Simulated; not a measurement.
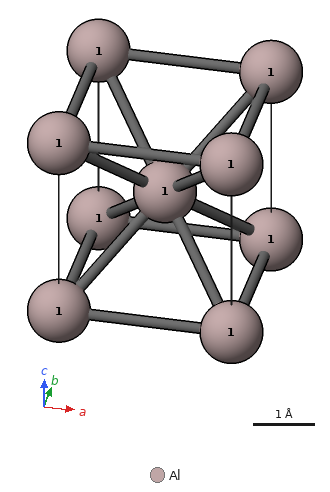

**Figure 1.** The input geometry (ball-and-stick view of the cell 2 times as large as that of the calculation, set on its symmetry axes, seen at an oblique angle; atoms are numbered from 1 in the order of the input). Near neighbours in the crystal (not all of them lie inside the picture): Al has 12 Al at 2.66 to 2.94 Å.

Single-point calculation of Al

System: Al (I4/mmm, 1 atom in the cell).
Method: DFT LDA+D3(BJ), scalar-relativistic, plane waves, PAW, PAW set soft_1, no spin polarisation.

The structure derives from an entry of the Crystallography Open Database. Figures and captions count atoms from 1; the log counts them from 0 in places.

Output
```
Warning: [file] the record states the generating functional pbe (its physics header spells it `PBE`), which answers neither for hamiltonian.xc's functional nor for the lda family's — results may be inconsistent (PPs are generated against a specific XC)
Warning: the engine holds no damping parameters fitted to this dispersion correction and functional, so the run takes those fitted to pbe (hamiltonian.dispersion, under Limitations)
Engine: dft, aarch64-unknown-linux-gnu
Pseudopotentials: kind: paw
Pseudopotential: Al, paw, valence charge 3, recommended cutoff 420 eV (normal), [file]
Functional definition: SPW92
  exchange = slater_x
  correlation = pw_c
Crystal: 1 atoms, lattice volume = 14.310 Å³
Basis set: ecut = 420 eV, 289 PW (Γ)
Bands: 6, of which v1, the nominal top of the filled ones, is band 2 counted from 1 (1 counted from 0)
Symmetry: 16 space group operations
Space group: I4/mmm (ITA 139), of the structure as read, at distance tolerance 2.4e-5 Å
k-points: 834 of 10648
Non-local potential: Al, projectors of the file, l = 0: 2, l = 1: 2, l = 2: 1
PAW form: soft (Blöchl's): semilocal exchange-correlation on the pseudo side does not see the compensation charge
PAW frozen core: Al, regenerated for the run's functional, and the local potential with it (the file was generated under x = pbe(κ = 0.804, μ = 0.2195149727645171), c = pbe(β = 0.06672455060314922))
PAW one-centre angular grid: Al, 110 points (default); XC on 64 Gauss nodes
Initial density: superposition of atomic densities (chi_scale 0.1, normalization cell)
Initial wavefunctions: pseudopotential atomic-orbital guess
Functional: x = slater, c = lda
SCF iter   1: F=—  HF=-513.198755 eV  |F-HF|=—  |Δ(HF+E_count)|=         —  Δρ=2.26e-2  dr2=7.43e-2  ethr=3.10e-3  ⟨swp⟩=4.3  Hψ=44063  notcnv=0
preconditioner: auto → none  [metal: Δε(μ)=0.008 eV  Ē_g=14.425 eV  σ=0.150 eV  W_gap=0.03  n_scr=0 (ndim 8)  ℏωp=17.0 eV  f_vac=0.000  D(μ)=0.37/eV (n_scr^D=0)]
SCF iter   2: F=—  HF=-513.144006 eV  |F-HF|=—  |Δ(HF+E_count)|=   5.47e-2  Δρ=1.07e-2  dr2=1.66e-2  ethr=2.48e-3  ⟨swp⟩=1.0  Hψ=11676  notcnv=0
SCF iter   3: F=—  HF=-513.127963 eV  |F-HF|=—  |Δ(HF+E_count)|=   1.60e-2  Δρ=2.22e-4  dr2=4.51e-6  ethr=5.55e-4  ⟨swp⟩=1.0  Hψ=4653  notcnv=0  defer=3
SCF iter   4: F=—  HF=-513.127962 eV  |F-HF|=—  |Δ(HF+E_count)|=   1.45e-6  Δρ=1.53e-5  dr2=1.98e-8  ethr=3.33e-9  ⟨swp⟩=9.8  Hψ=32600  notcnv=0
SCF iter   5: F=-513.127962 eV  HF=-513.127962 eV  |F-HF|=1.06e-11  |Δ(HF+E_count)|=   5.63e-9  Δρ=4.70e-7  dr2=2.36e-11  ethr=6.61e-10  ⟨swp⟩=4.4  Hψ=16022  notcnv=0
SCF 1 converged in 5 iterations: F = -513.127962 eV  dr2 = 2.36e-11
  greatest PAW one-centre occupation: 0.472 electrons in one spin orbital (limit 2), on the Al atom at site 0 (counted from 0), in its partial waves of l = 0
```

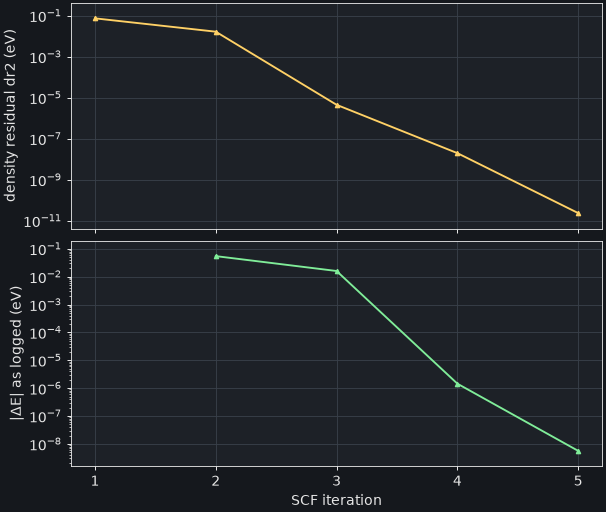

**Figure 2.** Convergence of the self-consistent field: density residual dr2 and size of the energy change against the SCF iteration. The residual falls at every step.

```
SCF converged after 5 iterations
Free energy (F): -513.127962 eV
Harris-Foulkes:  -513.127962 eV  (|F-HF|=1.06e-11)
Internal energy: -513.123813 eV  (E = F + TS)
E sigma→0 (E₀):  -513.125887 eV
Entropy (-TS):   -0.004149 eV (-4.149 meV/atom)
Fermi energy:    9.273617 eV
--- Per-component energies (eV) ---
  E_band       = 13.470109
  E_kinetic    = 24.762754
  E_local      = 12.150156  (includes V_loc(G=0)·N_el)
  E_nonlocal   = 11.169397
  E_hartree    = 0.100021
  E_xc         = -38.414243
  E_vxc        = -30.749981  (∫ρ·V_xc dr)
  E_paw        = -445.473193  (= ΣΔE_a)
  E_vpaw       = -4.062255  (= ΣTr[D̂ρ^β])
  E_aug_tail   = -0.000003  (compensation charges beyond the density's cutoff)
  E_ewald      = -77.084559
  E_disp       = -0.389859  (pairwise vdW)
  E_core_change = 0.055717  (= ΣΔE_core)
  E_smearing   = -0.004149  (= −TS)
  E_closure    = 0.000000  (closes the sum)
  Σ components = -513.127962   (vs F -513.127962, Δ=0.00e0)
--- Forces (eV/Å), atoms counted from 1 ---
  atom   1  Al     0.00000000     0.00000000    -0.00000000
  max |Σ_I F_I| component: 7.40e-32 eV/Å
--- Stress (GPa, compression-positive) ---
        5.074564       0.000000       0.000000
        0.000000       5.074564       0.000000
        0.000000       0.000000      12.070063
  P = ⅓ Tr σ = 7.4064 GPa (74.064 kbar)
--- Band table (eV; the first three rows and the last of 834) ---
  k-point 0: bands = ["-2.8265", "22.5064", "22.5064", "24.9274", "25.2291", "25.2291"]
  k-point 1: bands = ["-2.7634", "21.7957", "22.2794", "24.3402", "24.8774", "25.3727"]
  k-point 2: bands = ["-2.5743", "20.1462", "21.7657", "23.7691", "24.1715", "25.6326"]
  k-point 833: bands = ["9.2406", "10.8864", "12.6415", "12.6415", "12.8039", "17.0898"]
```

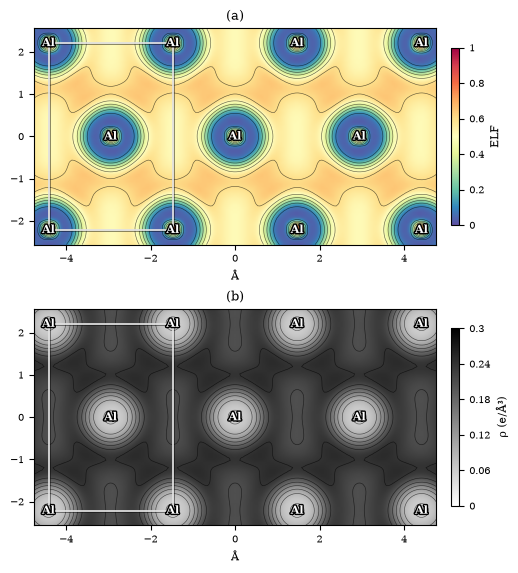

**Figure 3.** (a) ELF; (b) valence pseudo-density on the (011) plane of the conventional cell. Atoms in the plane: Al. Al–Al (2.66 Å): ρ at the midpoint is about 0.24 e/Å³; the ELF peaks at about 0.65 between the atoms. Away from the nuclei the density in this plane falls to 0.21 e/Å³ at its lowest. The plotted fields are those of the smooth pseudo-waves, so they aren't physical inside the PAW spheres.

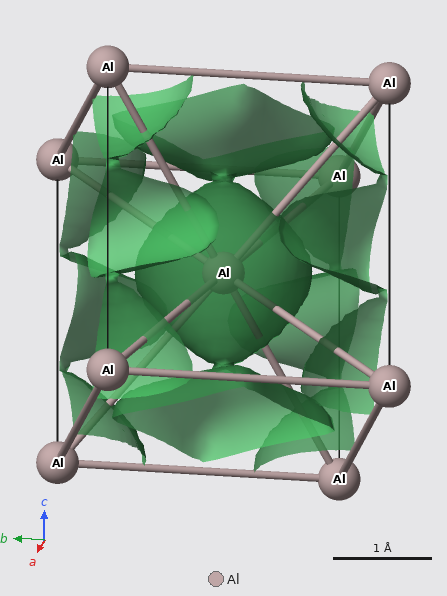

**Figure 4.** Isosurface of the ELF at 0.5 (green), seen at an oblique angle. Core shells and regions of very low density are left out. Sticks mark near contacts. The outline is the cell set on symmetry axes. Along the contacts the grid gives the following. Al–Al (2.66 Å): the ELF peaks at about 0.65 between the atoms. Al–Al (2.94 Å): the ELF is about 0.50 at the midpoint, as expected for metallic bonding.

This output came from the following input.

Input
```yaml
crystal:
  lattice:
    - [0.0, 2.0816560714, 1.6511695959]
    - [2.0816560714, 0.0, 1.6511695959]
    - [2.0816560714, 2.0816560714, 0.0]
  atoms:
    - { symbol: Al, position: [0.0, 0.0, 0.0] }
basis:
  ecutwfc: 420
kpoints:
  mp_grid: { grid: [22, 22, 22] }
hamiltonian:
  xc: lda
  pseudopotentials: { kind: paw, paw: { folder: soft_1 } }
  dispersion: d3bj
scf:
  occupations: { method: gaussian, width: 0.15 }
output:
  forces: true
  stress: true
  eigenvalues: true
  write_density: true
  write_potential: true
  elf: true
  volumetric_format: npy
```

Launched with:
```bash
dft run input.yaml --threads 1 --pin off --max-ram 2048MiB --backend cpu --events-out ev --progress --plain --runs-dir out
```

Key numbers

```csv
quantity,value
outcome,converged
space group (tolerance 0.01 Å),I4/mmm (139)
electrons treated,3
free energy,−513.1280 eV
Fermi energy,9.274 eV
gap on the k-point mesh,none (metallic)
pressure,7.41 GPa
largest force (length of the vector),under 0.001 eV/Å
hardware,"1 thread of Arm Neoverse N1, 98 GiB of memory available, shared host"
wall time,12 s
peak memory,0.35 GiB
```

Notes on the run: the PAW datasets were made with another functional; the dispersion correction has no parameters fitted for this combination and takes those fitted for PBE.
